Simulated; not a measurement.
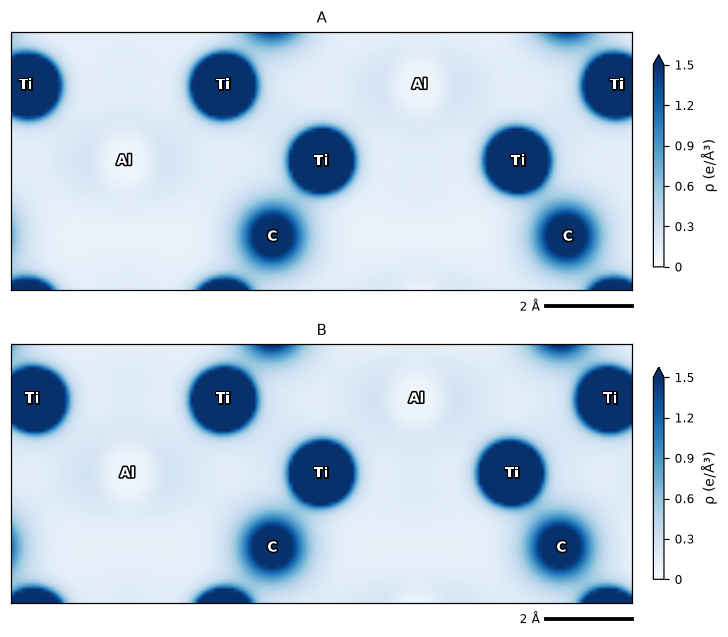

Ti$_{2}$AlC. The valence electron density of two cells that differ in size, on the (110) plane of each (indices in the axes of the calculation cell), at one length scale and on one colour scale; one has 13.1 and the other 14.0 Å³ an atom.

Computed with an electronic-structure code, DFT PBE, scalar-relativistic, plane waves, PAW.

Core electrons are frozen (PAW), and the valence fields are smoothed inside the atomic spheres.

Which is the denser cell? Describe the effect of the change.

Answer. Panel B is the smaller cell, by 6 % in volume. From the larger cell to the smaller, Ti–Ti goes from 2.89 to 2.87 Å; Ti–Al goes from 2.89 to 2.81 Å, and the density at its midpoint from 0.19 to 0.21 e/Å³; Ti–C goes from 2.11 to 2.08 Å; the pressure goes from 0.0 to 10 GPa.

Time and hardware: of two timed runs behind this, the shorter took 22 s of wall time and the longer 74 s, on 2 to 4 threads of Intel Xeon 6975P-C (Granite Rapids) or Intel Xeon Platinum 8259CL (Skylake/Cascade Lake). Shared hosts; development build.
